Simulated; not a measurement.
System: Ca.

```
CELL_PARAMETERS angstrom
3.90636 0.00000 0.00000
-1.95318 3.38282 0.00000
0.00000 0.00000 6.41994
ATOMIC_POSITIONS crystal
Ca 0.66689 0.33311 0.75000
Ca 0.33377 0.66689 0.25000
```

Space group P6₃/mmc (the run itself found Cmcm); a cell that goes back to a database of computed crystals (as listed there, or changed since), not necessarily the ambient phase.

All numbers below come from an electronic-structure code, DFT HSE06, scalar-relativistic, plane waves, PAW.

> Predict the valence pseudo-density and electron localisation function between the atoms.

Ca–Ca (3.91 Å): ρ at the midpoint is about 0.05 e/Å³; the ELF is about 0.35 at the midpoint (no shared electron pair shows on this line).

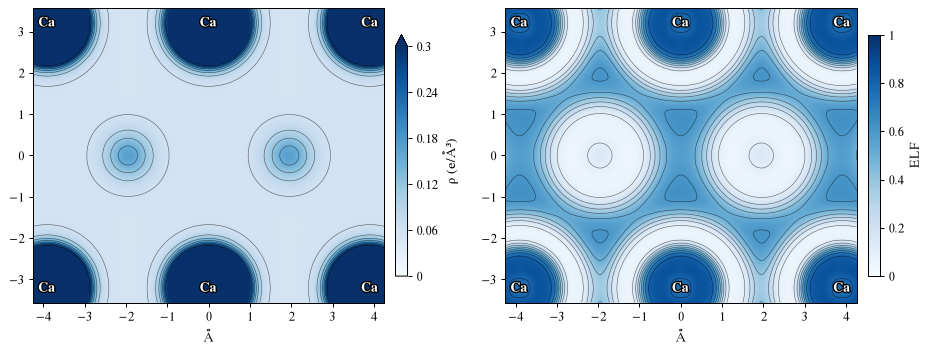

Computed valence pseudo-density and electron localisation function on the (100) plane of the conventional cell, in this order. 

In a PAW calculation such maps are meaningful between the atoms, not at the nuclei.

The HSE06 single point behind this (2 atoms in its input) took 8.2 min (wall time) on 2 threads of Arm Neoverse V2. Command: `dft run input.yaml --threads 2 --pin off --max-ram 5120MiB --backend cpu --events-out ev --progress --plain --runs-dir out`. The host was shared, so the time is rough. The program was a development build.
